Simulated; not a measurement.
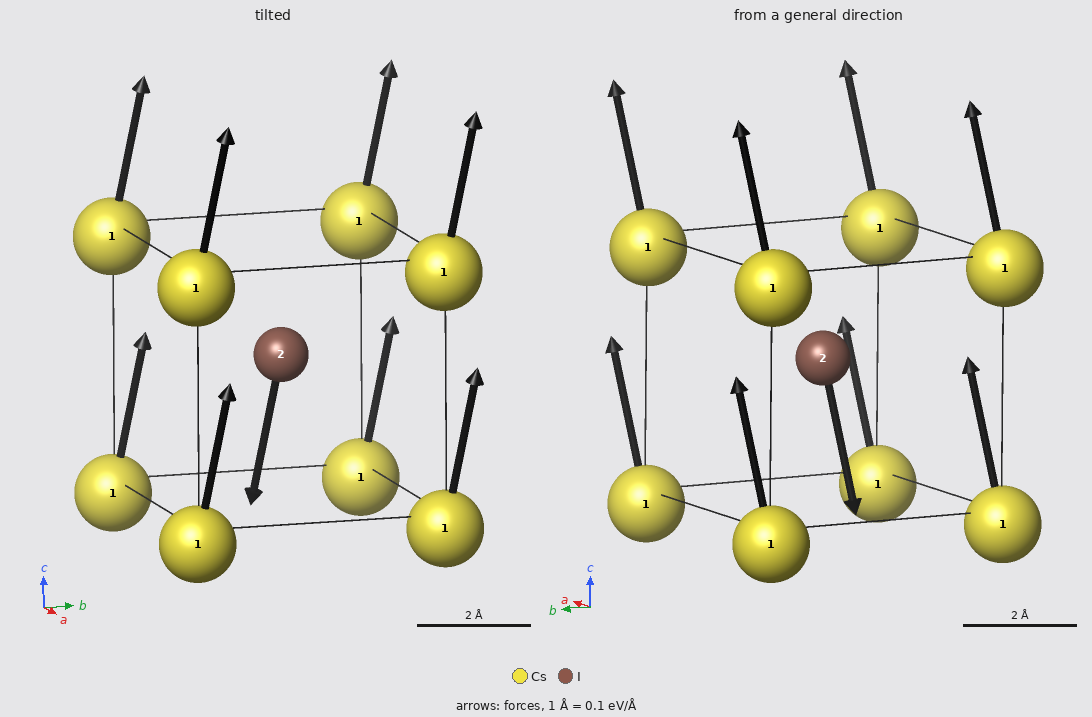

Spheres-only representation of a periodic structure, projected slightly off an axis and from a general direction. The parallelepiped is the simulation cell. The arrows are the computed forces on the atoms.

System: CsI. Results below were computed with DFT PBE, scalar-relativistic, plane waves, PAW; the settings were 420 eV cutoff, k-points on a 6×6×6 grid, Gaussian smearing of 0.02 eV, no spin polarisation.

**Do the forces show a relaxed structure?**

No. The atoms still feel forces of up to about 0.24 eV/Å, far above a usual threshold of 0.01 to 0.03 eV/Å.

**Where does the largest force act?**

Cs1 and I2, about 0.24 eV/Å.

The starting point was a structure as deposited in the Crystallography Open Database. The cell was then strained or its atoms displaced on purpose. It went into a calculation with the program.

Cost: the PBE single point behind this (2 atoms in its input) took 53 s of wall time on one thread (processor not recorded). The command was `dft run input.yaml --threads 1 --pin off --max-ram 1331MiB --backend cpu --events-out ev --progress --plain --runs-dir out`. The program was a development build.
